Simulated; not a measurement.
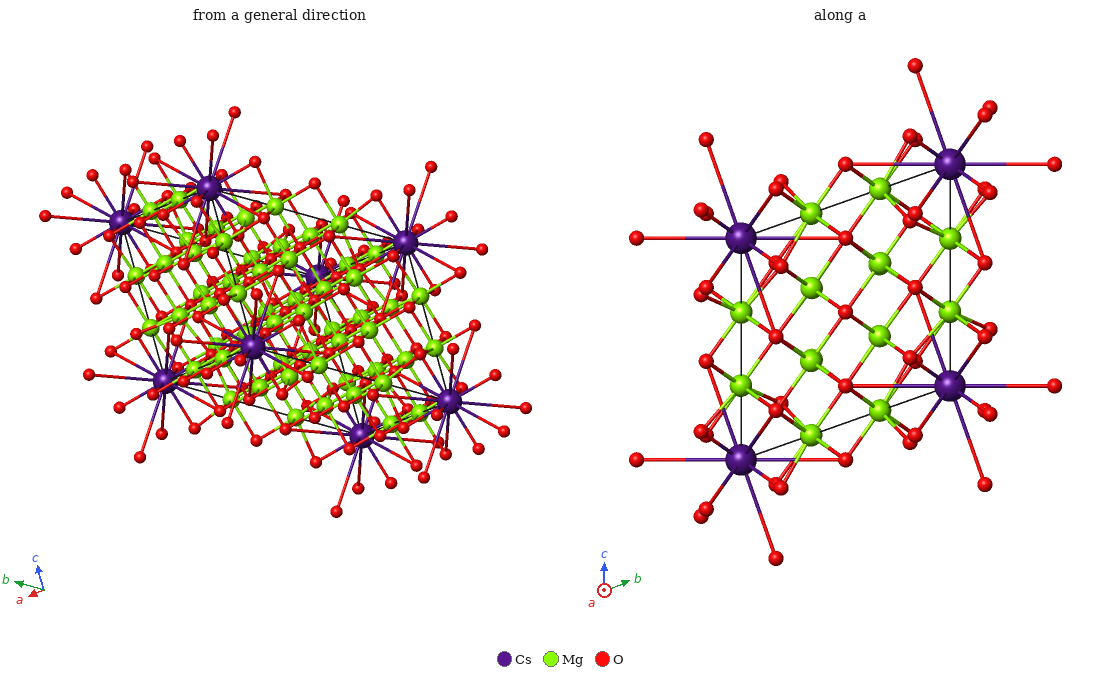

Structure drawing (ball-and-stick), viewed from a general direction and along the a axis. Atoms at the boundary of the simulation cell (the box) are drawn once for each face, edge or corner they touch. Some neighbours outside the box are added.

Cell dimensions are a = 8.946 Å, b = 8.946 Å, c = 8.946 Å, α = 60.00°, β = 60.00°, γ = 60.00°.

A stick is drawn for Cs–O up to 4.03 Å, Mg–O up to 2.64 Å (cut-off distances).

The composition is CsMg$_{26}$O$_{27}$.

**Identify the Bravais lattice.**

Face-centred cubic.

**Describe the environment of the Mg atoms.**

Six O in a distorted octahedral arrangement at about 1.9 to 2.1 Å.

**How do the bonded atoms link up through the crystal?**

The bonds build a three-dimensional framework.

Its origin is a structure as deposited in the Crystallography Open Database, repeated into a supercell with a point defect put in. The atoms were relaxed in a fixed cell with DFT, PBE, plane-wave PAW, scalar-relativistic.

At this level of theory the cell isn't at rest (compressed, at 12 GPa), so its distances can differ from those at equilibrium, the more so the softer the solid.

Time and hardware: the run behind this (54 atoms in its input) took 3.2 min of wall time on one thread of Arm Neoverse V2, with a peak memory of 1.3 GiB. Launch command: `dft run input.yaml --threads 1 --pin off --max-ram 3072MiB --backend cpu --events-out ev --progress --plain --runs-dir out`. The host was shared, so the time is rough. The program was a development build.
